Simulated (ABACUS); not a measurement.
Single-point calculation at one volume of an equation of state, with input and output: GaAs (part 1 of 2)

The run: single-point calculation at one volume of an equation of state of GaAs (P6₃mc, 4 atoms in the cell). Method and program: Kohn-Sham DFT of a periodic cell, PBEsol, PseudoDojo NC SR 0.4.1 PBEsol standard, no spin polarisation (ABACUS 3.10.1).

The structure derives from a Materials Project entry. It belongs to a series of runs on one base structure; here: volume scaled by 1.02.

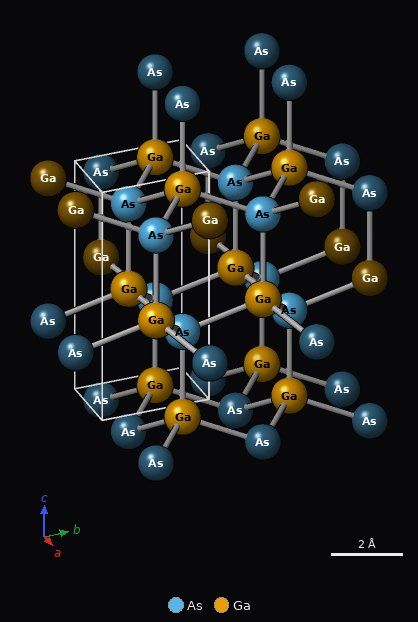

Fig. 1: The input geometry (ball-and-stick view of the cell of the calculation, repeated 2 × 2 × 1, seen slightly off an axis; neighbours outside the cell are drawn fainter). An atom can appear more than once, as a periodic image.

Input file:
```
INPUT_PARAMETERS
suffix              GaAs
calculation         scf
basis_type          pw
pseudo_dir          ./
symmetry            1
dft_functional      pbesol
ecutwfc             84
pseudo_rcut         7
nspin               1
nbands              34
ks_solver           dav
smearing_method     fd
smearing_sigma      0.00367493
scf_thr             1e-08
scf_nmax            100
mixing_type         broyden
mixing_beta         0.7
cal_force           1
cal_stress          1
kpar                4
```

File STRU:
```
ATOMIC_SPECIES
As 74.9216 As.upf
Ga 69.7230 Ga.upf

LATTICE_CONSTANT
1.8897261246

LATTICE_VECTORS
4.0200388328 0.0000000000 0.0000000000
-2.0100194164 3.4814557534 0.0000000000
0.0000000000 0.0000000000 6.6297270783

ATOMIC_POSITIONS
Direct

As
0.0
2
0.6666666667 0.3333333333 0.8740159000 1 1 1
0.3333333333 0.6666666667 0.3740159000 1 1 1

Ga
0.0
2
0.6666666667 0.3333333333 0.4999841000 1 1 1
0.3333333333 0.6666666667 0.9999841000 1 1 1
```

File KPT:
```
K_POINTS
0
Gamma
8 8 4 0 0 0
```

Run as:
```bash
OMP_NUM_THREADS=1 mpirun -np 4 abacus > log
```

Output:
```
ABACUS v3.10.1

               Atomic-orbital Based Ab-initio Computation at UStc

 ------------------------------------------------------------------------------------

 READING GENERAL INFORMATION
                           global_out_dir = OUT.GaAs/
                           global_in_card = INPUT
                               pseudo_dir = ./
                              orbital_dir =
                                    DSIZE = 4
                                    GSIZE = 1

 READING UNITCELL INFORMATION
                                    ntype = 2
                  lattice constant (Bohr) = 1.88973
              lattice constant (Angstrom) = 1

 READING ATOM TYPE 1
                               atom label = As
                      L=0, number of zeta = 1
                      L=1, number of zeta = 1
                      L=2, number of zeta = 1
             number of atom for this type = 2

 READING ATOM TYPE 2
                               atom label = Ga
                      L=0, number of zeta = 1
                      L=1, number of zeta = 1
                      L=2, number of zeta = 1
             number of atom for this type = 2

                        TOTAL ATOM NUMBER = 4
DIRECT COORDINATES
    atom                   x                   y                   z     mag                  vx                  vy                  vz
taud_As1            0.6666666667        0.3333333333        0.8740159000  0.0000        0.0000000000        0.0000000000        0.0000000000
taud_As2            0.3333333333        0.6666666667        0.3740159000  0.0000        0.0000000000        0.0000000000        0.0000000000
taud_Ga1            0.6666666667        0.3333333333        0.4999841000  0.0000        0.0000000000        0.0000000000        0.0000000000
taud_Ga2            0.3333333333        0.6666666667        0.9999841000  0.0000        0.0000000000        0.0000000000        0.0000000000

                          Volume (Bohr^3) = 626.157
                             Volume (A^3) = 92.7868

 Lattice vectors: (Cartesian coordinate: in unit of a_0)
             +4.02004                  +0                  +0
             -2.01002            +3.48146                  +0
                   +0                  +0            +6.62973
 Reciprocal vectors: (Cartesian coordinate: in unit of 2 pi/a_0)
            +0.248754           +0.143618                  -0
                   -0           +0.287236                  -0
                   +0                  -0           +0.150836
 The esolver type has been set to : ksdft_pw

                PAO radial cut off (Bohr) = 7

 Read in pseudopotential file is As.upf
                     pseudopotential type = NC
          exchange-correlation functional = PBESOL
                 nonlocal core correction = 1
                        valence electrons = 15
                                     lmax = 2
                           number of zeta = 3
                     number of projectors = 6
                           L of projector = 0
                           L of projector = 0
                           L of projector = 1
                           L of projector = 1
                           L of projector = 2
                           L of projector = 2
                PAO radial cut off (Bohr) = 7

 Read in pseudopotential file is Ga.upf
                     pseudopotential type = NC
          exchange-correlation functional = PBESOL
                 nonlocal core correction = 1
                        valence electrons = 13
                                     lmax = 2
                           number of zeta = 3
                     number of projectors = 6
                           L of projector = 0
                           L of projector = 0
                           L of projector = 1
                           L of projector = 1
                           L of projector = 2
                           L of projector = 2
     initial pseudo atomic orbital number = 36

 SETUP THE ELECTRONS NUMBER
            electron number of element As = 15
      total electron number of element As = 30
            electron number of element Ga = 13
      total electron number of element Ga = 26
            AUTOSET number of electrons:  = 56
                           occupied bands = 28
                                   NBANDS = 34
                                   NLOCAL = 36

%%%%%%%%%%%%%%%%%%%%%%%%%%%%%%%%%%%%%%%%%%%%%%%%%%%%%%%%%%%%%%%%%%%%%%%%%%%%%%%%%%%%%%%%%%%%%%%%%%%%%%%%%%
 Warning: the number of valence electrons in pseudopotential > 5 for As: [Ar] 3d10 4s2 4p3
 Warning: the number of valence electrons in pseudopotential > 3 for Ga: [Ar] 3d10 4s2 4p1
 Pseudopotentials with additional electrons can yield (more) accurate outcomes, but may be less efficient.
 If you're confident that your chosen pseudopotential is appropriate, you can safely ignore this warning.
%%%%%%%%%%%%%%%%%%%%%%%%%%%%%%%%%%%%%%%%%%%%%%%%%%%%%%%%%%%%%%%%%%%%%%%%%%%%%%%%%%%%%%%%%%%%%%%%%%%%%%%%%%

 SETUP THE PLANE WAVE BASIS
 energy cutoff for charge/potential (unit:Ry) = 336
            fft grid for charge/potential = [ 45, 45, 75 ]
                        fft grid division = [ 1, 1, 1 ]
        big fft grid for charge/potential = [ 45, 45, 75 ]
                                     nbxx = 151875
                                     nrxx = 151875

 SETUP PLANE WAVES FOR CHARGE/POTENTIAL
                    number of plane waves = 65089
                         number of sticks = 1345

 PARALLEL PW FOR CHARGE/POTENTIAL
     PROC   COLUMNS(POT)             PW
        1           1345          65089
 --------------- sum -------------------
        1           1345          65089
                            number of |g| = 2928
                                  max |g| = 30.3905
                                  min |g| = 0

----------- Double Check Mixing Parameters Begin ------------
mixing_type: broyden
mixing_beta: 0.7
mixing_gg0: 1
mixing_gg0_min: 0.1
mixing_ndim: 8
----------- Double Check Mixing Parameters End ------------

 LATTICE VECTORS: (CARTESIAN COORDINATE: IN UNIT OF A0)
             +4.02004                  +0                  +0
             -2.01002            +3.48146                  +0
                   +0                  +0            +6.62973
                       right hand lattice = 1
                                   NORM_A = 4.02004
                                   NORM_B = 4.02004
                                   NORM_C = 6.62973
                           ALPHA (DEGREE) = 90
                           BETA  (DEGREE) = 90
                           GAMMA (DEGREE) = 120

 The lattice vectors have been changed (STRU_SIMPLE.cif)

(for optimal symmetric configuration:)
                             BRAVAIS TYPE = 4
                     BRAVAIS LATTICE NAME = 04. Hexagonal cell
                                    ibrav = 4
                                    IBRAV = 4
                                  BRAVAIS = HEXAGONAL CELL
                       LATTICE CONSTANT A = 4.02004
                                C/A RATIO = 1.64917
Original cell was already a primitive cell.
                        ROTATION MATRICES = 24
              PURE POINT GROUP OPERATIONS = 6
                   SPACE GROUP OPERATIONS = 12
                                       C2 = 0
                                       C3 = 2
                                       C4 = 0
                                       C6 = 0
                                       S1 = 3
                                       S3 = 0
                                       S4 = 0
                                       S6 = 0
                              POINT GROUP = C_3v
                                       C2 = 1
                                       C3 = 2
                                       C4 = 0
                                       C6 = 2
                                       S1 = 6
                                       S3 = 0
                                       S4 = 0
                                       S6 = 0
               POINT GROUP IN SPACE GROUP = C_6v

 SETUP K-POINTS
                                    nspin = 1
                   Input type of k points = Monkhorst-Pack(Gamma)
                                   nkstot = 256
                       right hand lattice = 1
(for reciprocal lattice: )
                             BRAVAIS TYPE = 4
                     BRAVAIS LATTICE NAME = 04. Hexagonal cell
                                    ibrav = 4
                       right hand lattice = 1
(for k-lattice: )
                             BRAVAIS TYPE = 4
                     BRAVAIS LATTICE NAME = 04. Hexagonal cell
                                    ibrav = 4
                       right hand lattice = 1
                        ROTATION MATRICES = 24
                               nkstot_ibz = 30
K-POINTS REDUCTION ACCORDING TO SYMMETRY
     IBZ    DIRECT_X    DIRECT_Y    DIRECT_Z  WEIGHT  ibz2bz
       1  0.00000000  0.00000000  0.00000000  0.0039       0
       2 -0.12500000  0.12500000  0.00000000  0.0234       1
       3 -0.25000000  0.25000000  0.00000000  0.0234       2
       4 -0.37500000  0.37500000  0.00000000  0.0234       3
       5  0.50000000  0.50000000  0.00000000  0.0117       4
       6 -0.12500000  0.25000000  0.00000000  0.0234       9
       7 -0.25000000  0.37500000  0.00000000  0.0469      10
       8  0.50000000  0.37500000  0.00000000  0.0469      11
       9  0.50000000  0.25000000  0.00000000  0.0234      18
      10  0.37500000  0.37500000  0.00000000  0.0234      19
      11  0.00000000  0.00000000  0.25000000  0.0078      64
      12 -0.12500000  0.12500000  0.25000000  0.0469      65
      13 -0.25000000  0.25000000  0.25000000  0.0469      66
      14 -0.37500000  0.37500000  0.25000000  0.0469      67
      15  0.50000000  0.50000000  0.25000000  0.0234      68
      16 -0.12500000  0.25000000  0.25000000  0.0469      73
      17 -0.25000000  0.37500000  0.25000000  0.0938      74
      18  0.50000000  0.37500000  0.25000000  0.0938      75
      19  0.50000000  0.25000000  0.25000000  0.0469      82
      20  0.37500000  0.37500000  0.25000000  0.0469      83
      21  0.00000000  0.00000000  0.50000000  0.0039     128
      22 -0.12500000  0.12500000  0.50000000  0.0234     129
      23 -0.25000000  0.25000000  0.50000000  0.0234     130
      24 -0.37500000  0.37500000  0.50000000  0.0234     131
      25  0.50000000  0.50000000  0.50000000  0.0117     132
      26 -0.12500000  0.25000000  0.50000000  0.0234     137
      27 -0.25000000  0.37500000  0.50000000  0.0469     138
      28  0.50000000  0.37500000  0.50000000  0.0469     139
      29  0.50000000  0.25000000  0.50000000  0.0234     146
      30  0.37500000  0.37500000  0.50000000  0.0234     147

                               nkstot now = 30
[... K-POINTS DIRECT COORDINATES: 30 rows ...]

           k-point number in this process = 8
       minimum distributed K point number = 7
[... stars of the k points ...]

[... K-POINTS CARTESIAN COORDINATES: 8 rows ...]

[... K-POINTS DIRECT COORDINATES: 8 rows ...]

 SETUP PLANE WAVES FOR WAVE FUNCTIONS
     energy cutoff for wavefunc (unit:Ry) = 84
              fft grid for wave functions = [ 45, 45, 75 ]
                    number of plane waves = 10491
                         number of sticks = 397

 PARALLEL PW FOR WAVE FUNCTIONS
     PROC   COLUMNS(POT)             PW
        1            397          10491
 --------------- sum -------------------
        1            397          10491

 SETUP NONLOCAL PSEUDOPOTENTIALS IN PLANE WAVE BASIS
 As non-local projectors:
 projector 1 L=0
 projector 2 L=0
 projector 3 L=1
 projector 4 L=1
 projector 5 L=2
 projector 6 L=2
 Ga non-local projectors:
 projector 1 L=0
 projector 2 L=0
 projector 3 L=1
 projector 4 L=1
 projector 5 L=2
 projector 6 L=2
      TOTAL NUMBER OF NONLOCAL PROJECTORS = 72

 Init Non-Local PseudoPotential table :
 Init Non-Local-Pseudopotential done.

                                     npwx = 8159

 Make real space PAO into reciprocal space.
       max mesh points in Pseudopotential = 701
     dq(describe PAO in reciprocal space) = 0.01
                                    max q = 1104

 number of pseudo atomic orbitals for As is 3
WARNING: norm of atomic wavefunction # 2 of atomic type As is 0.99998, renormalized
WARNING: norm of atomic wavefunction # 3 of atomic type As is 0.998504, renormalized

 number of pseudo atomic orbitals for Ga is 3
WARNING: norm of atomic wavefunction # 2 of atomic type Ga is 0.999668, renormalized
WARNING: norm of atomic wavefunction # 3 of atomic type Ga is 0.985171, renormalized

 -------------------------------------------
 SELF-CONSISTENT
 -------------------------------------------
                                 init_chg = atomic

 PW ALGORITHM --------------- ION=   1  ELEC=   1--------------------------------

 Notice: Threshold on eigenvalues was too large.
 hsover_error=0.56 > DRHO=0.100662
 Origin diag ethr = 0.01
 New diag ethr = 0.000179754

 Density error is 0.100973733641
                          Error Threshold = 0.000179753858089
----------------------------------------------------------
     Energy           Rydberg                 eV
```
